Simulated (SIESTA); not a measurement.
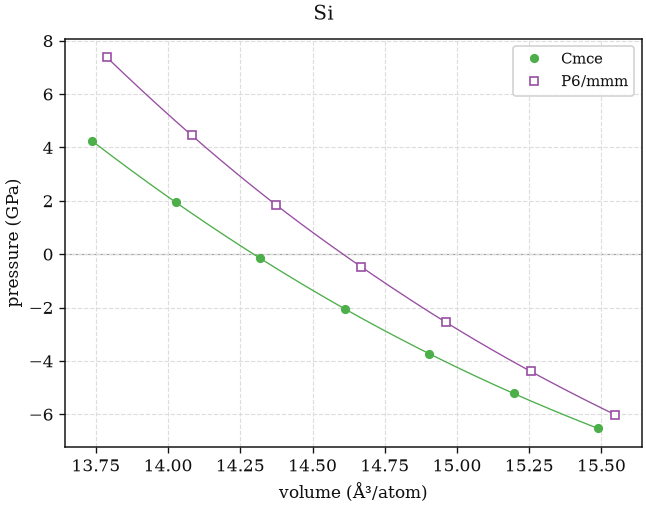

The plot gives the computed pressure against volume, with one curve for each structure, for Si.

Computed with SIESTA 5.4.2: DFT in numerical atomic orbitals with pseudopotentials, no spin polarisation; energies at scaled volumes of the given cell, shape and fractions fixed, counted from the fit's minimum, third-order Birch-Murnaghan fit. Level: LDA.

- occupations: Fermi–Dirac
- smearing width: 0.05 eV
- potentials: PseudoDojo 0.4 standard, converted to PSML, two zetas on semicore shells

Settings that differ: Cmce: k mesh 4×4×4; P6/mmm: k mesh 12×12×11.

> Order the curves by fitted equilibrium volume, smallest first.

Cmce 14.293, P6/mmm 14.604 Å³/atom.

> Order the curves by fitted bulk modulus, smallest first.

Cmce 98.1, P6/mmm 111.9 GPa.

> For Cmce: read off the course of the pressure.

It falls from 4.26 GPa at volume 13.73 Å³/atom to −6.53 GPa at 15.49 Å³/atom, and changes sign near 14.30 Å³/atom.

> For P6/mmm: how does the pressure vary with volume?

It falls from 7.38 GPa at volume 13.79 Å³/atom to −6.02 GPa at 15.55 Å³/atom, and changes sign near 14.61 Å³/atom.

Keep in mind: mulliken charges mean little with such far-reaching orbitals; the atomic fractions, and in a volume scan the shape, are frozen while scaling, which makes layered, chain and framework solids too stiff.

Cost: of two timed runs behind this (LDA equation of state), the shorter took 2.4 min of wall time and the longer 17 min, on one thread of Arm Neoverse V1 or Arm Neoverse V2. The hosts were shared with other jobs.
